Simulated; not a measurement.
A structure file:

```xyz
9
Lattice="5.0100 0.0000 0.0000 -2.5050 4.3388 0.0000 0.0000 0.0000 5.4700" Properties=species:S:1:pos:R:3 pbc="T T T"
Si    2.5050    0.0000    0.0000
Si    1.2525    2.1694    1.8233
Si    3.7575    2.1694    3.6467
O     1.5954    0.9211    0.9117
O     0.0000    1.8422    2.7350
O     3.4146    0.9211    4.5583
O     0.9096    3.4177    0.9117
O     2.5050    2.4965    2.7350
O    -0.9096    3.4177    4.5583
```

What does this file describe?

Answer. Its composition is SiO2. The structure has P6_222 (No. 180) symmetry and a primitive hexagonal lattice. Atoms per cell: 9 (3 Si, 6 O). The polyhedra are SiO4 tetrahedra; they share corners. The Si atoms are each bonded to four O in a tetrahedral arrangement at 1.58 Å. The neighbours of O are two Si in a bent arrangement at 1.58 Å. The bonds build a three-dimensional framework.

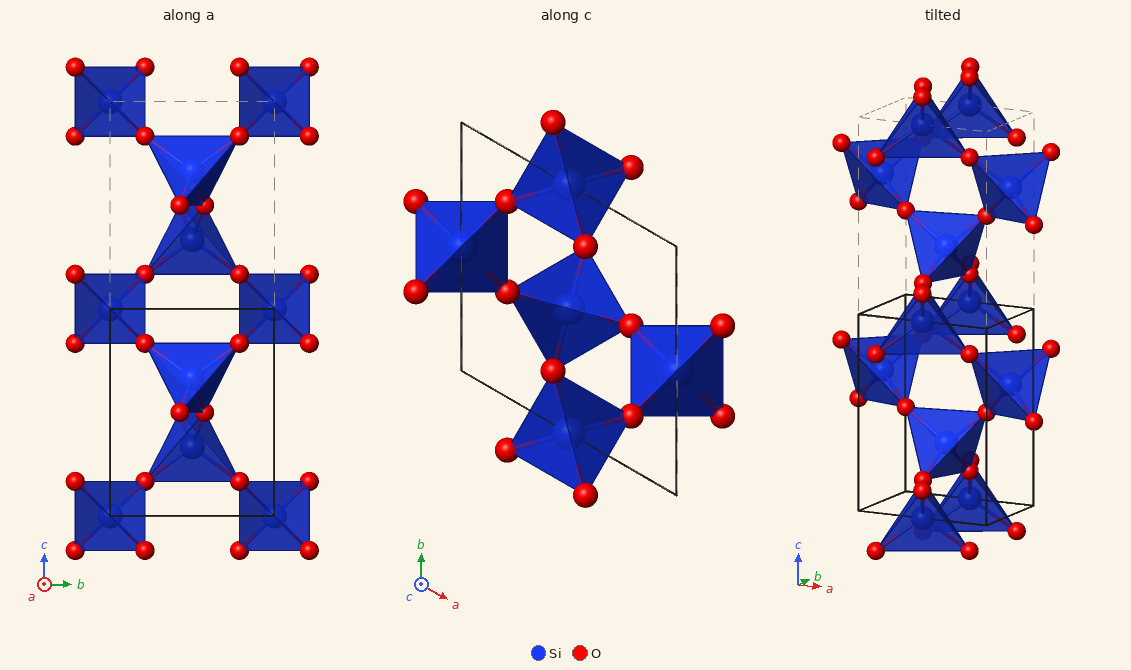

View along the a axis, along the c axis and slightly off an axis, drawn as a polyhedral model. A block of 1×1×2 cells is shown, with one conventional unit cell in solid outline. Some atoms of the next cells are drawn as well. Colours: silicon blue, oxygen red.

The model was built from a measured structure from the Crystallography Open Database. Earlier steps of the study, as a rule a relaxation of our own, may have changed the cell and positions, so they can lie some per cent off the listed ones. It was run through an electronic-structure code as a DFT input.

At this level of theory the run's own cell isn't at rest (compressed, at 14 GPa and force components up to 0.9 eV/Å), so its distances can differ from those at equilibrium, the more so the softer the solid.

Cost: the run behind this (9 atoms in its input) took 8.4 s (wall time) on 2 threads of Arm Neoverse V1, with a peak memory of 0.33 GiB. Launch command: `dft run input.yaml --threads 2 --pin off --max-ram 5120MiB --backend cpu --events-out ev --progress --plain --runs-dir out`. The host was shared with other jobs. The program was a development build.
